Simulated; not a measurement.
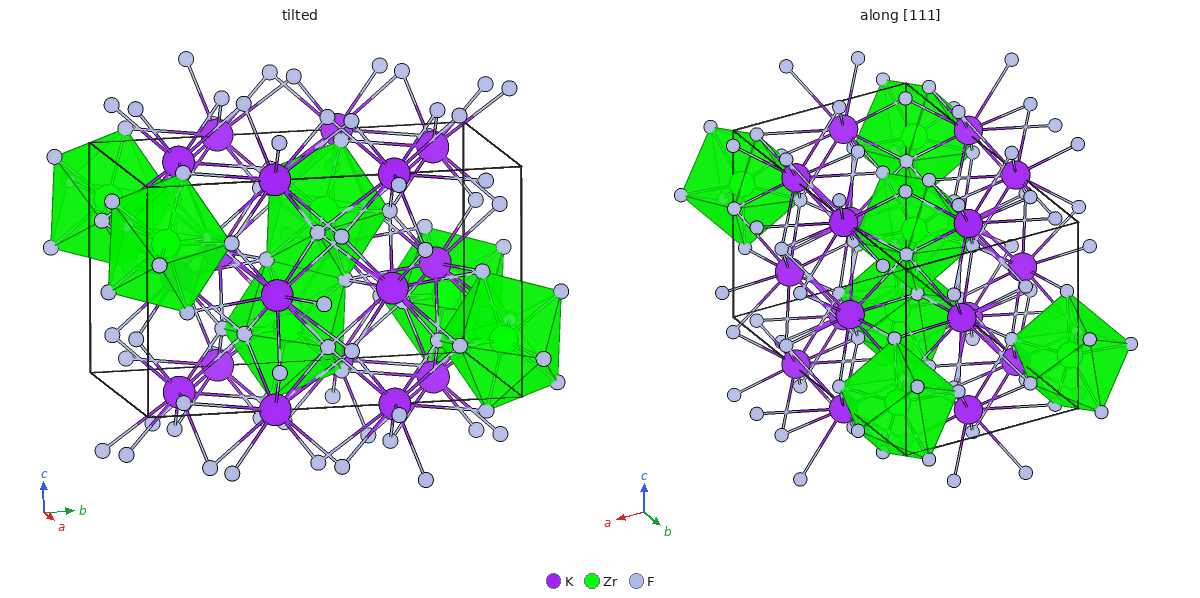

Crystal structure, polyhedral style, seen slightly off an axis and along [111]. The edges of the conventional unit cell are marked. Some atoms of the next cells are drawn as well.

Describe the arrangement of the atoms.

The compound is K2ZrF6. It belongs to space group C2/c (No. 15) and has a base-centred monoclinic lattice. With Z = 4, the cell contains 8 K, 4 Zr, 24 F. K is coordinated by ten F. Zr bonds to eight F. F takes three kinds of site: 8f with four K and one Zr; 8f with four K and one Zr; 8f with two K and two Zr. Some metal-metal contacts may not be counted. With all bonds counted the structure is a three-dimensional framework. Leaving out the bonds to K, what remains is ZrF6 chains along [001].

Provenance: a measured structure from the Crystallography Open Database. The atoms were relaxed in a fixed cell with the program, DFT, PBE, plane-wave PAW, scalar-relativistic.

Time and hardware: the run behind this (18 atoms in its input) needed 87 s on one thread of Intel Xeon Platinum 8488C (Sapphire Rapids), with a peak memory of 0.77 GiB. The host was shared with other jobs. The program was a development build.
